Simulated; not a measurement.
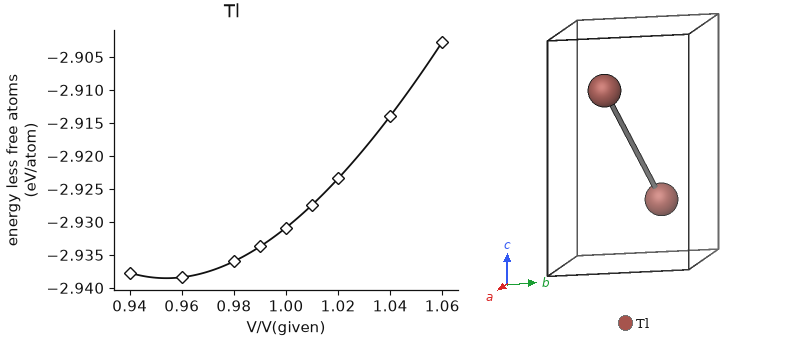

Plotted: energy less free atoms against V/V(given) for Tl, space group P6_3/mmc (No. 194). The conventional cell is drawn beside the plot.

The given structure:
```
CELL_PARAMETERS angstrom
3.45600 0.00000 0.00000
-1.72800 2.99298 0.00000
0.00000 0.00000 5.52500
ATOMIC_POSITIONS crystal
Tl 0.33333 0.66667 0.25000
Tl 0.66667 0.33333 0.75000
```

How it was computed, with an electronic-structure code: periodic Kohn-Sham DFT of a crystal at fixed atoms, scaled to the stated factor times the given cell; pressure positive in compression, energy less spherical unpolarised free atoms. Level: LDA, no spin-orbit coupling.

method all-electron LAPW; relativity scalar; k mesh 11×11×6; occupations Fermi–Dirac; smearing width 0.05 eV; basis error target 0.5 (meV/atom); nucleus Gaussian.

V(given) is 28.57 Å³/atom.

From this curve and the settings, what does the calculation give for the pressure at the same points?

The pressure falls from 0.651 GPa at V/V(given) 0.94 to −3.390 GPa at 1.06, and changes sign near 0.95.

```json
{"V/V(given)": "0.94", "pressure (GPa)": "0.651"}
{"V/V(given)": "0.96", "pressure (GPa)": "-0.265"}
{"V/V(given)": "0.98", "pressure (GPa)": "-1.067"}
{"V/V(given)": "0.99", "pressure (GPa)": "-1.430"}
{"V/V(given)": "1.00", "pressure (GPa)": "-1.769"}
{"V/V(given)": "1.01", "pressure (GPa)": "-2.086"}
{"V/V(given)": "1.02", "pressure (GPa)": "-2.383"}
{"V/V(given)": "1.04", "pressure (GPa)": "-2.921"}
{"V/V(given)": "1.06", "pressure (GPa)": "-3.390"}
```

Caveats: no spin-orbit coupling on heavy atoms; the atomic fractions, and in a volume scan the shape, are frozen while scaling, which makes layered, chain and framework solids too stiff.

Timing: 9 timed runs behind this (inputs of 2 atoms) needed 26 to 51 s of wall time each (median 26 s), on one thread of Arm Neoverse V2. Launch command: `dft run input.yaml --threads 1 --pin off --max-ram 3072MiB --backend cpu --events-out ev --progress --plain --runs-dir out`. The hosts were shared with other jobs. The program was a development build.
